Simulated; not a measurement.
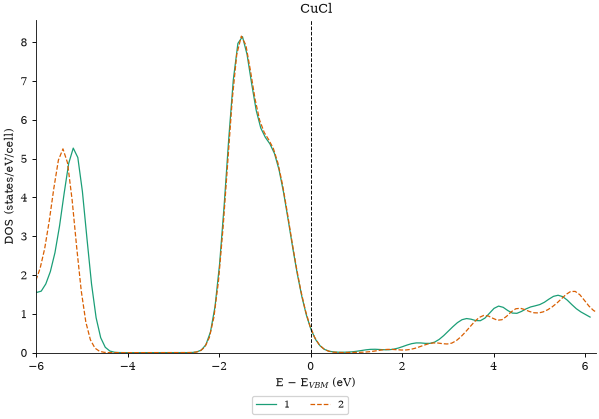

Total densities of states of zincblende CuCl, space group F-43m, 2 atoms in the primitive cell, relaxed with r2SCAN (cubic a = 5.357 Å), by two methods on the same cell. The DOS curves are built from the levels of the k mesh with Gaussians 0.55 eV wide, which also blur the band edges; ripples of that width can come from the mesh. Each is counted from its own valence-band top.

Which curve is which? The methods: r2SCAN, PBE.

1 is PBE; 2 is r2SCAN. PBE gives a gap of 0.60 eV and r2SCAN gives a gap of 0.97 eV.

Settings. PBE: built-in PAW set, no spin polarisation, no spin-orbit coupling, 8×8×8 k mesh, 420 eV cutoff, Fermi-Dirac smearing of 0.02 eV. r2SCAN: built-in PAW set, no spin polarisation, no spin-orbit coupling, 8×8×8 k mesh, 500 eV cutoff, fixed occupations.

Gaps are the smallest over all k points computed. LDA, GGA and most meta-GGA functionals understate gaps. r2SCAN: the PAW data sets were made with another functional.

Wall-clock times with 2 atoms in the input: PBE band structure, 2.3 s on 2 threads of AMD EPYC 7R13 (Zen 3); r2SCAN single point, 3.7 s on 2 threads of Intel Xeon 6975P-C (Granite Rapids). This isn't a like-for-like benchmark. The hosts were shared, and the program was a development build.
